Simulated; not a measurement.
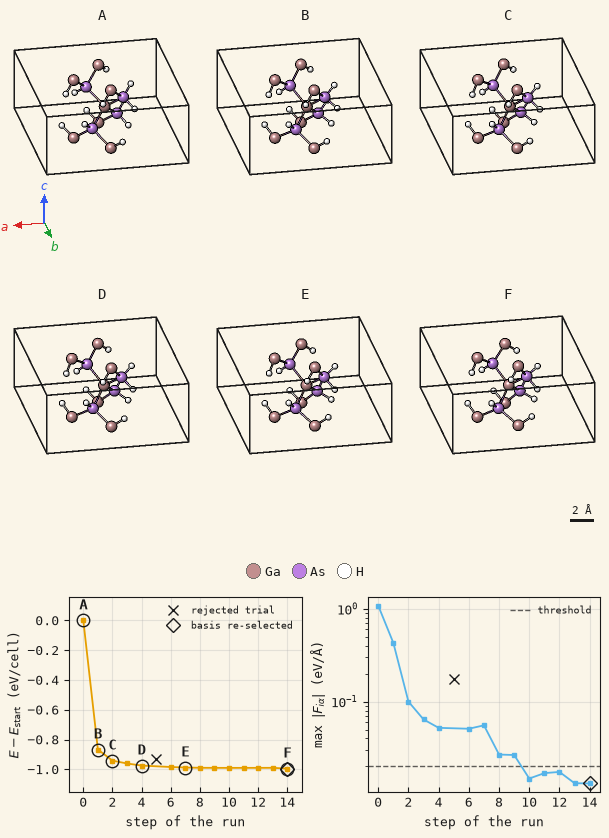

Frames of a relaxation of a wire of composition GaAsH₃, marked on the history of the run. A ball-and-stick model of the cell of the calculation, with the vacuum cut short, seen from a free direction.

Case: wire along [0 0 1], 8 atoms a period, capped with H.

Method: DFT PBE, scalar-relativistic, plane waves, PAW. Set-up: plane-wave cutoff 420 eV; k-point mesh 1 × 1 × 10; occupations gaussian; smearing width 0.05 eV; no spin polarisation; cell relaxed at fixed a, b, alpha, beta, gamma; force threshold 0.02 eV/Å; at most 45 steps.

**Describe the path.**

The largest moves relative to the structure's centre, 0.54 Å, are those of H atoms. Largest moves by element: H 0.54 Å, Ga 0.31 Å, As 0.30 Å. Along the periodic axis the drawn cell goes c 5.745 → 5.897 Å (+2.6 %). Among the contacts that change: As–Ga 2.488 → 2.559 Å, As–Ga 2.488 → 2.528 Å, As–Ga 2.488 → 2.452 Å, As–Ga 2.488 → 2.506 Å. Among the angles between lasting bonds that change: H–Ga–H 109.5° → 125.7°, As–Ga–As 109.5° → 96.5°, H–As–H 109.5° → 96.8°. After 12 accepted moves (14 points after the start) the energy has fallen by 0.995 eV per cell of the calculation. The largest force component goes from 1.1 to 0.013 eV/Å. The line search rejected the trial step at point 5 of the run, counted from 0. The SCF was repeated once at an unchanged geometry on a basis and grid sized afresh for the cell, which shifted the energy by 5.4 meV per cell of the calculation at most. The run took 6.2 min on 4 threads of Intel(R) Xeon(R) Platinum 8259CL CPU @ 2.50GHz (Skylake/Cascade Lake) (shared host), peak memory 2.9 GiB. Energy changes below include the shifts from bases selected anew. From step 0 to 1: As and Ga atoms move most (0.19 Å), energy −0.867 eV per cell of the calculation. From step 1 to 2: H atoms move most (0.12 Å), energy −74.8 meV per cell of the calculation. From step 2 to 4: H atoms move most (0.18 Å), energy −33.1 meV per cell of the calculation. From step 4 to 7: H atoms move most (0.19 Å), energy −13.2 meV per cell of the calculation. From step 7 to 14: H atoms move most (0.13 Å), energy −7.3 meV per cell of the calculation.
